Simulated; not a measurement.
System: NaGdSe₂ (space group R-3m).

Method: plane-wave DFT, collinear spins; energies at scaled volumes of the given cell, shape and fractions fixed, counted from the fit's minimum, third-order Birch-Murnaghan fit. All runs: collinear spin.

k mesh 8×8×8; occupations Fermi–Dirac; smearing width 0.05 eV; potentials built-in PAW.

Settings that differ: r2SCAN: density cutoff 2000 eV, wave cutoff 500 eV; PBEsol: density cutoff 1680 eV, wave cutoff 420 eV.

What does the calculation give for the pressure against volume, with one curve for each functional? The cases: r2SCAN; PBEsol.

The fitted equilibrium volumes, smallest first, are PBEsol 25.302, r2SCAN 26.094 Å³/atom. The fitted bulk moduli, smallest first, are PBEsol 54.2, r2SCAN 54.6 GPa. For r2SCAN, the pressure falls from 4.01 GPa at volume 24.47 Å³/atom to −2.72 GPa at 27.59 Å³/atom, and changes sign near 26.10 Å³/atom. For PBEsol, the pressure falls from 1.94 GPa at volume 24.47 Å³/atom to −3.91 GPa at 27.59 Å³/atom, and changes sign near 25.31 Å³/atom.

r2SCAN:
```tsv
volume (Å³/atom)	pressure (GPa)
24.47	4.01
24.99	2.58
25.51	1.29
26.03	0.13
26.55	-0.92
27.07	-1.87
27.59	-2.72
```

PBEsol:
```tsv
volume (Å³/atom)	pressure (GPa)
24.47	1.94
24.99	0.69
25.51	-0.44
26.03	-1.45
26.55	-2.36
27.07	-3.18
27.59	-3.91
```

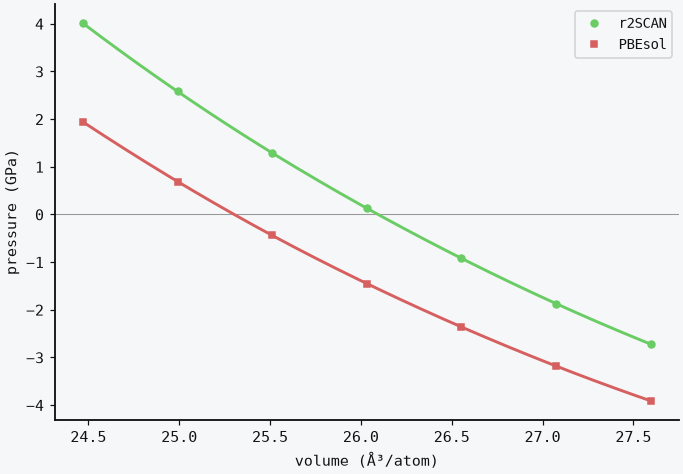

Caveats: state may lie high (r2SCAN); shape and atomic fractions are frozen while scaling, which makes layered, chain and framework solids too stiff.

Wall time of the runs with 4 atoms in the input: PBEsol single point (7 runs), 38 to 50 s each; r2SCAN single point (7 runs), 85 s to 2.2 min each; PBEsol equation of state, 5 min; r2SCAN equation of state, 11 min. They ran on 2 threads of Intel Xeon at 2.5 GHz (Skylake/Cascade Lake). This isn't a like-for-like benchmark. The hosts were shared, and the program was a development build.
